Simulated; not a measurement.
# Run report: W$_{5}$HS$_{10}$ (charge +1), geometry relaxation (part 3 of 3)

Continued. System: W$_{5}$HS$_{10}$ (defect cell, 16 atoms in the cell, total charge +1). Method: DFT PBE, scalar-relativistic, plane waves, PAW, no spin polarisation; cutoff 420 eV, 3×2×3 k-mesh, Gaussian smearing of 0.01 eV. The structure derives from a Materials Project entry. It belongs to a series of runs on one base structure; here: H interstitial, charge +1, atoms relaxed at the host's cell.

Geometry of the input (Å; fractional positions):
```
4.7816  -2.7607  0.0000
1.5939  -0.9202  -7.4744
6.3755  5.5213  0.0000
W  -0.0028  0.9862  1.0041
W  0.3972  0.9907  0.2031
W  0.7998  0.9923  0.4045
W  0.2007  0.9985  0.5993
W  0.5973  0.9858  0.8041
S  0.4005  0.7774  1.0056
S  0.7991  0.7806  0.2072
S  0.2011  0.7822  0.4057
S  0.5977  0.7812  0.6017
S  -0.0112  0.7618  0.8166
S  0.2616  0.1984  1.0015
S  0.6633  0.1999  0.2019
S  0.0627  0.2051  0.4003
S  0.4650  0.2031  0.6039
S  0.8608  0.1963  0.8043
H  0.8821  0.6301  0.9299
```

Output, continued:
```
--- Relaxed structure (9 steps of the walk, 9 accepted, 0 SCFs on fresh bases) ---
  F+E_penalty+E_count = -60980.67262694 eV   max|allowed force component| = 2.024e-2 eV/Å
  atoms:
    - { symbol: W, position: [-0.01194038666987185, 0.9893093999810482, 1.0186219915318122] }
    - { symbol: W, position: [0.38759660377359106, 0.9901680608553811, 0.21141462471354663] }
    - { symbol: W, position: [0.786925605813081, 0.9903105793981075, 0.41300615703318133] }
    - { symbol: W, position: [0.19441680014526236, 0.9895993581169937, 0.6056434214138926] }
    - { symbol: W, position: [0.5762687587903559, 0.9896433391934254, 0.8120633086889184] }
    - { symbol: S, position: [0.390145628060038, 0.777840248906983, 1.0143412761620358] }
    - { symbol: S, position: [0.7886600889287374, 0.7789057083459168, 0.21520922327872374] }
    - { symbol: S, position: [0.19165168307916658, 0.7787177535187463, 0.40940141841564043] }
    - { symbol: S, position: [0.5921786661478543, 0.7777045841026969, 0.6099286977588194] }
    - { symbol: S, position: [-0.015540296126285325, 0.7947230376918781, 0.8119828394179973] }
    - { symbol: S, position: [0.24842850639694058, 0.20201824541912464, 1.0128958499576193] }
    - { symbol: S, position: [0.649557625793818, 0.2012325325879732, 0.21343852422555154] }
    - { symbol: S, position: [0.050894723134640454, 0.2015213654838995, 0.4106999768652518] }
    - { symbol: S, position: [0.4491257450980817, 0.20233854205979068, 0.6113986327373032] }
    - { symbol: S, position: [0.8517761616868645, 0.1938249622137618, 0.8121935883014516] }
    - { symbol: H, position: [1.044604085847725, 0.6116422822242742, 0.8115104695982549] }
```

Trajectory as extended XYZ (Å, eV, eV/Å), 9 frames, from step=1 to step=9:
```
16
Lattice="4.7816 -2.7607 0.0000 1.5939 -0.9202 -7.4744 6.3755 5.5213 0.0000" Properties=species:S:1:pos:R:3:forces:R:3 step=1 energy=-60980.05050
W     7.9603    4.6440   -7.3713    0.2854   0.0424  -0.1017
W     4.7733   -0.8867   -7.4049    0.0314   0.0242   0.0944
W     7.9849   -0.8877   -7.4166    0.0612   0.1253   0.2608
W     6.3721    1.8363   -7.4629   -0.0235   0.1032   0.9761
W     9.5536    1.8837   -7.3682   -0.3707   0.1648  -0.1420
S     9.5654    3.7315   -5.8108   -0.0276   0.0401  -0.0635
S     6.3857   -1.7805   -5.8344    0.0219   0.0219   0.0273
S     4.7947    0.9649   -5.8463   -0.0242  -0.1367  -0.1641
S     7.9387    0.9531   -5.8390    0.0400  -0.1141  -0.1772
S     6.3666    3.8386   -5.6942   -0.0197   0.4780  -0.1314
S     7.9523    4.6250   -1.4828   -0.0252   0.0282   0.0374
S     4.7774   -0.9001   -1.4939   -0.0042  -0.0013  -0.0592
S     3.1791    1.8483   -1.5332    0.1507   0.0287  -0.1268
S     6.3973    1.8640   -1.5182   -0.1227   0.0488  -0.0760
S     9.5570    1.8840   -1.4676    0.0108   0.0032   0.0300
H    11.1507    2.1192   -4.7094    0.0164  -0.8563  -0.3826
16
Lattice="4.7816 -2.7607 0.0000 1.5939 -0.9202 -7.4744 6.3755 5.5213 0.0000" Properties=species:S:1:pos:R:3:forces:R:3 step=2 energy=-60980.26228
W     8.0036    4.6804   -7.4047   -0.1995   0.1215   0.1368
W     4.7936   -0.8804   -7.4119   -0.1130   0.0370  -0.0023
W     8.0019   -0.8718   -7.4018   -0.2843  -0.0220  -0.1105
W     6.3596    1.8423   -7.3661    0.0720  -0.1073   0.1336
W     9.4846    1.9240   -7.4039    0.5807  -0.1188   0.1526
S     9.5697    3.7537   -5.8287   -0.0754  -0.0992  -0.0320
S     6.4010   -1.7699   -5.8318   -0.0346  -0.0832  -0.0480
S     4.7661    0.9281   -5.8182    0.0804   0.0428   0.0282
S     7.9604    0.9406   -5.8151    0.0062   0.0600   0.0473
S     6.3527    3.8296   -5.8152   -0.0040   0.8910  -0.0312
S     7.9732    4.6601   -1.5159   -0.0918  -0.0386  -0.0402
S     4.8058   -0.8626   -1.5157    0.0197  -0.0675   0.0572
S     3.2236    1.8787   -1.5163   -0.1624   0.0932   0.1678
S     6.3157    1.8822   -1.5123    0.2896   0.1196   0.1350
S     9.5456    1.8749   -1.4182   -0.0719   0.1299  -0.1786
H    11.1521    1.9276   -4.6780   -0.0114  -0.9577  -0.4182
16
Lattice="4.7816 -2.7607 0.0000 1.5939 -0.9202 -7.4744 6.3755 5.5213 0.0000" Properties=species:S:1:pos:R:3:forces:R:3 step=3 energy=-60980.44018
W     8.0028    4.7019   -7.4161    0.0697  -0.0125   0.0482
W     4.7823   -0.8725   -7.4127    0.0369   0.0812  -0.0303
W     7.9862   -0.8609   -7.3982   -0.0596   0.0012  -0.0115
W     6.3673    1.8513   -7.3461   -0.0045   0.1983  -0.0262
W     9.5071    1.9380   -7.4101   -0.0921   0.0343   0.0432
S     9.5611    3.7567   -5.8347   -0.0573   0.0491   0.0163
S     6.3896   -1.7679   -5.8343   -0.0195   0.0597   0.0307
S     4.7618    0.9324   -5.8128    0.0104   0.0890   0.0391
S     7.9759    0.9509   -5.8081    0.0260   0.0744   0.0442
S     6.3594    3.8655   -5.8842    0.0840   0.0170   0.2742
S     7.9684    4.6696   -1.5271   -0.0188   0.0105  -0.0226
S     4.8016   -0.8515   -1.5178   -0.0291   0.0973  -0.0293
S     3.2139    1.9009   -1.4950   -0.0750   0.0160   0.0537
S     6.3342    1.9038   -1.4972    0.0972  -0.0079   0.0463
S     9.5466    1.8859   -1.4297    0.0346  -0.0211  -0.1304
H    11.1509    1.7336   -4.6297   -0.0027  -0.6855  -0.3462
16
Lattice="4.7816 -2.7607 0.0000 1.5939 -0.9202 -7.4744 6.3755 5.5213 0.0000" Properties=species:S:1:pos:R:3:forces:R:3 step=4 energy=-60980.55074
W     8.0082    4.7151   -7.4194    0.0050   0.0472  -0.0102
W     4.7811   -0.8528   -7.4119   -0.0049  -0.0226   0.0253
W     7.9787   -0.8458   -7.3945    0.0005   0.0411   0.0244
W     6.3688    1.8687   -7.3465   -0.0126   0.0115  -0.1299
W     9.5071    1.9483   -7.4105   -0.0052   0.0589   0.0129
S     9.5576    3.7699   -5.8339    0.0336   0.0390   0.0037
S     6.3845   -1.7532   -5.8312   -0.0390   0.0264   0.0079
S     4.7610    0.9542   -5.8083   -0.0018   0.0587   0.0140
S     7.9780    0.9691   -5.8019   -0.0009   0.0477   0.0072
S     6.3679    3.8450   -5.9175    0.0250   0.0385   0.2849
S     7.9699    4.6805   -1.5304    0.0061   0.0341   0.0237
S     4.7981   -0.8292   -1.5195   -0.0281   0.0348   0.0152
S     3.2042    1.9196   -1.4883   -0.0304   0.0109  -0.0034
S     6.3413    1.9141   -1.4931    0.0270   0.0113   0.0015
S     9.5504    1.8952   -1.4430    0.0224   0.0544  -0.0140
H    11.1524    1.5389   -4.6038    0.0036  -0.4909  -0.2638
16
Lattice="4.7816 -2.7607 0.0000 1.5939 -0.9202 -7.4744 6.3755 5.5213 0.0000" Properties=species:S:1:pos:R:3:forces:R:3 step=5 energy=-60980.62788
W     8.0110    4.7299   -7.4114   -0.0001   0.0166  -0.0060
W     4.7795   -0.8380   -7.4086    0.0079   0.0013   0.0219
W     7.9770   -0.8282   -7.3963   -0.0113   0.0078   0.0117
W     6.3684    1.8771   -7.3653   -0.0096   0.0216  -0.0748
W     9.5077    1.9630   -7.4063   -0.0005   0.0268   0.0081
S     9.5628    3.7849   -5.8268    0.0167   0.0249   0.0075
S     6.3829   -1.7346   -5.8267   -0.0177   0.0169  -0.0019
S     4.7627    0.9764   -5.8124   -0.0028   0.0354   0.0055
S     7.9724    0.9882   -5.8054   -0.0004   0.0279   0.0040
S     6.3692    3.8216   -5.9332    0.0146   0.0406   0.1817
S     7.9677    4.6972   -1.5237    0.0127   0.0196   0.0028
S     4.7942   -0.8147   -1.5148   -0.0158   0.0130   0.0119
S     3.1953    1.9287   -1.4953   -0.0229   0.0054  -0.0005
S     6.3516    1.9282   -1.4997    0.0180   0.0020  -0.0113
S     9.5543    1.9179   -1.4459    0.0129   0.0305   0.0079
H    11.1524    1.3401   -4.5820   -0.0013  -0.2896  -0.1688
16
Lattice="4.7816 -2.7607 0.0000 1.5939 -0.9202 -7.4744 6.3755 5.5213 0.0000" Properties=species:S:1:pos:R:3:forces:R:3 step=6 energy=-60980.66752
W     8.0134    4.7416   -7.4016   -0.0053   0.0117   0.0081
W     4.7789   -0.8231   -7.4044    0.0094   0.0119   0.0120
W     7.9747   -0.8115   -7.3998   -0.0081  -0.0082   0.0049
W     6.3683    1.8890   -7.3855   -0.0096   0.0055  -0.0171
W     9.5090    1.9761   -7.4006    0.0074   0.0054   0.0105
S     9.5688    3.7999   -5.8184    0.0037   0.0082   0.0025
S     6.3829   -1.7160   -5.8233   -0.0022   0.0040  -0.0008
S     4.7649    1.0007   -5.8185    0.0012   0.0091   0.0040
S     7.9650    1.0070   -5.8105   -0.0030   0.0106  -0.0010
S     6.3699    3.8037   -5.9387    0.0030   0.0119   0.0581
S     7.9673    4.7123   -1.5159    0.0046   0.0096  -0.0058
S     4.7898   -0.8037   -1.5093   -0.0037  -0.0007   0.0025
S     3.1863    1.9374   -1.5026   -0.0034   0.0032   0.0005
S     6.3626    1.9422   -1.5077    0.0016   0.0024  -0.0071
S     9.5581    1.9414   -1.4473    0.0060   0.0098   0.0077
H    11.1492    1.1405   -4.5694   -0.0018  -0.0942  -0.0795
16
Lattice="4.7816 -2.7607 0.0000 1.5939 -0.9202 -7.4744 6.3755 5.5213 0.0000" Properties=species:S:1:pos:R:3:forces:R:3 step=7 energy=-60980.66937
W     8.0177    4.7549   -7.3929    0.0458  -0.0554  -0.0117
W     4.7807   -0.8119   -7.3985   -0.0216  -0.0078  -0.0054
W     7.9716   -0.8028   -7.3976   -0.0043   0.0223  -0.0362
W     6.3662    1.8934   -7.3950    0.0159   0.0378  -0.0457
W     9.5086    1.9886   -7.3979   -0.0129  -0.0177  -0.0088
S     9.5747    3.8091   -5.8094   -0.0269   0.0201  -0.0296
S     6.3817   -1.7062   -5.8131    0.0210   0.0366  -0.0369
S     4.7639    1.0149   -5.8187    0.0312   0.0138   0.0234
S     7.9618    1.0194   -5.8150   -0.0145   0.0119   0.0426
S     6.3706    3.7960   -5.9515   -0.0137  -0.0443  -0.0585
S     7.9694    4.7278   -1.5125   -0.0118  -0.0125   0.0327
S     4.7866   -0.7941   -1.5055    0.0103  -0.0086   0.0198
S     3.1798    1.9461   -1.5041    0.0000  -0.0267  -0.0044
S     6.3674    1.9514   -1.5107    0.0040  -0.0120   0.0016
S     9.5635    1.9575   -1.4404   -0.0194  -0.0085  -0.0521
H    11.1450    0.9934   -4.5910   -0.0034   0.0509   0.1691
16
Lattice="4.7816 -2.7607 0.0000 1.5939 -0.9202 -7.4744 6.3755 5.5213 0.0000" Properties=species:S:1:pos:R:3:forces:R:3 step=8 energy=-60980.67263
W     8.0140    4.7467   -7.3945   -0.0038   0.0118  -0.0048
W     4.7794   -0.8139   -7.4010    0.0096  -0.0037   0.0072
W     7.9743   -0.8034   -7.4020   -0.0016   0.0026   0.0182
W     6.3682    1.8966   -7.3967   -0.0054  -0.0163   0.0126
W     9.5102    1.9821   -7.3970   -0.0049   0.0066  -0.0016
S     9.5722    3.8077   -5.8139    0.0020  -0.0034   0.0118
S     6.3846   -1.7058   -5.8219   -0.0017  -0.0062   0.0149
S     4.7677    1.0148   -5.8205   -0.0064  -0.0044  -0.0098
S     7.9597    1.0172   -5.8129    0.0069  -0.0045  -0.0197
S     6.3692    3.7948   -5.9401    0.0006   0.0068  -0.0143
S     7.9676    4.7208   -1.5100   -0.0013  -0.0001  -0.0121
S     4.7875   -0.7999   -1.5041    0.0009   0.0059  -0.0203
S     3.1830    1.9417   -1.5063   -0.0030   0.0039  -0.0061
S     6.3680    1.9497   -1.5124    0.0003   0.0009   0.0048
S     9.5599    1.9546   -1.4487    0.0078  -0.0021   0.0136
H    11.1436    1.0340   -4.5717    0.0000   0.0020   0.0056
16
Lattice="4.7816 -2.7607 0.0000 1.5939 -0.9202 -7.4744 6.3755 5.5213 0.0000" Properties=species:S:1:pos:R:3:forces:R:3 step=9 energy=-60980.67263
W     8.0140    4.7467   -7.3945   -0.0037   0.0119  -0.0049
W     4.7794   -0.8139   -7.4010    0.0096  -0.0036   0.0071
W     7.9743   -0.8034   -7.4020   -0.0015   0.0028   0.0181
W     6.3682    1.8966   -7.3967   -0.0054  -0.0164   0.0126
W     9.5102    1.9821   -7.3970   -0.0050   0.0064  -0.0016
S     9.5722    3.8077   -5.8139    0.0021  -0.0035   0.0118
S     6.3846   -1.7058   -5.8219   -0.0016  -0.0061   0.0149
S     4.7677    1.0148   -5.8205   -0.0065  -0.0044  -0.0100
S     7.9597    1.0172   -5.8129    0.0070  -0.0045  -0.0198
S     6.3692    3.7948   -5.9401    0.0004   0.0068  -0.0144
S     7.9676    4.7208   -1.5100   -0.0012  -0.0002  -0.0121
S     4.7875   -0.7999   -1.5041    0.0009   0.0060  -0.0202
S     3.1830    1.9417   -1.5063   -0.0030   0.0039  -0.0060
S     6.3680    1.9497   -1.5124    0.0003   0.0008   0.0050
S     9.5599    1.9546   -1.4487    0.0076  -0.0021   0.0136
H    11.1436    1.0340   -4.5717   -0.0001   0.0022   0.0058
```

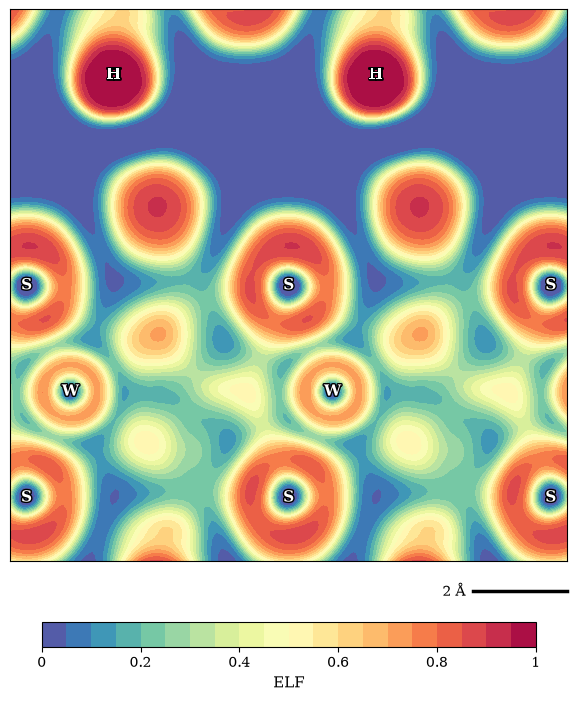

Fig. 1: Electron localisation function on the (011) plane of the calculation cell. W–S (2.42 Å): the ELF is about 0.50 at the midpoint. The ELF has a maximum of about 0.55 in the space between the atoms. The strong features right at W lie inside the PAW spheres (semicore, d or f shells) and say nothing about bonding. In a PAW calculation such maps are meaningful between the atoms, not at the nuclei.

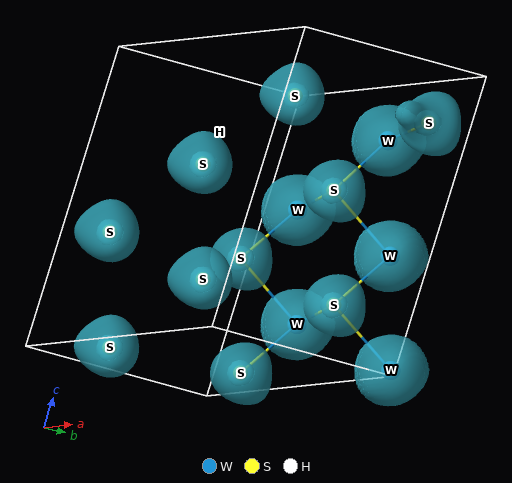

Fig. 2: Isosurface of the valence charge density (pseudo) at 0.8 e/Å³ (cyan), seen at an oblique angle. Sticks mark near contacts. The outline is the calculation cell. At this value the density breaks into separate islands; it holds about 55 % of the electrons treated as valence (semicore included). It is pinched off along the W–S (2.39 Å) and W–S (2.43 Å) contacts. On the grid the lowest density along these lines, outside the cores, is 1.4 e/Å³ (S–H, 1.37 Å), 0.61 e/Å³ (W–S, 2.39 Å) and 0.6 e/Å³ (W–S, 2.43 Å).

Time and hardware: the PBE relaxation behind this (16 atoms in its input) took 99 s on 4 threads of Intel Xeon at 2.7 GHz, with a peak memory of 0.92 GiB. The command was `dft run input.yaml --threads 4 --pin off --max-ram 10240MiB --backend cpu --events-out ev --progress --plain --runs-dir out`. The machine was shared with other jobs. The program was a development build.
